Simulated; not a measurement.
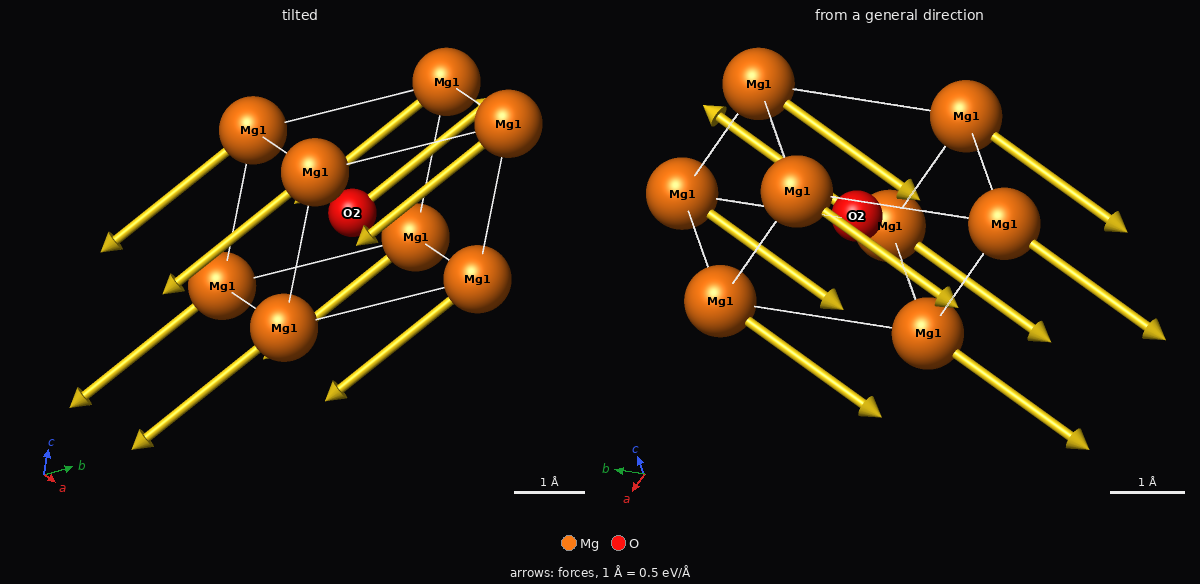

Figure: spheres-only view slightly off an axis and from a general direction. The wireframe shows the simulation cell. The arrows are the computed forces on the atoms.

System: MgO. Run with an electronic-structure code, DFT PBE, scalar-relativistic, plane waves, PAW and these settings: 420 eV cutoff, a 10×10×10 mesh of k-points, Gaussian smearing of 0.05 eV, no spin polarisation.

Is the structure at a minimum of the energy?

No. The atoms still feel forces of up to about 1.2 eV/Å, far above a usual threshold of 0.01 to 0.03 eV/Å.

Identify the atom with the maximum force.

Mg1 and O2, about 1.2 eV/Å.

It goes back to a measured structure from the Crystallography Open Database. The cell was then strained or its atoms displaced on purpose. It was the input of a calculation with the program.

Time and hardware: the PBE single point behind this (2 atoms in its input) took 3.5 s (wall time) on one thread of Intel Xeon Platinum 8488C (Sapphire Rapids), with a peak memory of 0.41 GiB. The host was shared with other jobs. The program was a development build.
